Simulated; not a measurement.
Structure data:

```
Na Gd S
1.0
     4.01380    0.00000    0.00000
    -2.00690    3.47605    0.00000
     0.00000    0.00000   19.87800
Na Gd S
3 3 6
Direct
  0.00000 0.00000 0.00000
  0.66667 0.33333 0.33333
  0.33333 0.66667 0.66667
  0.33333 0.66667 0.16667
  0.00000 0.00000 0.50000
  0.66667 0.33333 0.83333
  0.00000 0.00000 0.24332
  0.66667 0.33333 0.09001
  0.66667 0.33333 0.57665
  0.33333 0.66667 0.42335
  0.33333 0.66667 0.90999
  0.00000 0.00000 0.75668
```

### What would you see if this were drawn?

The formula is NaGdS2. The structure has R-3m (No. 166) symmetry and a rhombohedral (trigonal R) lattice. The structure is of the kind named α-NaFeO₂ type. It has 12 atoms to the cell (3 Na, 3 Gd, 6 S). About every Na there are six S in an octahedral arrangement at 2.93 Å. The coordination shell of Gd holds six S in an octahedral arrangement at 2.77 Å. The S atoms are each bonded to three Gd and three Na in an octahedral arrangement (2.77 Å to Gd, 2.93 Å to Na). With all bonds counted the structure is a three-dimensional framework. Leaving out the bonds to Na, what remains is GdS2 layers parallel to (001).

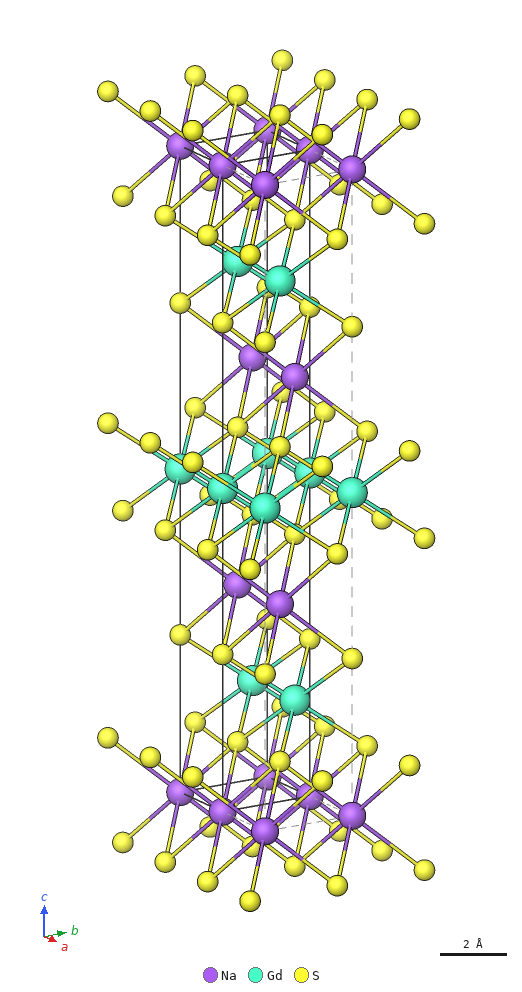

Shown here is a ball-and-stick view of the crystal, taken slightly off an axis. A block of 2×1×1 cells is shown, with one conventional unit cell in solid outline. Some atoms of the next cells are drawn as well. Colours: sodium purple, gadolinium teal, sulfur yellow.

Its origin is a measured structure from the Crystallography Open Database. Earlier steps of the study may have refined or changed the cell and positions. The program was used for an electronic-structure calculation on it.

Run time: the run behind this (8 atoms in its input) took 64 s of wall time on 2 threads of Arm Neoverse V1, with a peak memory of 1.3 GiB. Launch command: `dft run input.yaml --threads 2 --pin off --max-ram 5120MiB --backend cpu --events-out ev --progress --plain --runs-dir out`. The host was shared with other jobs. The program was a development build.
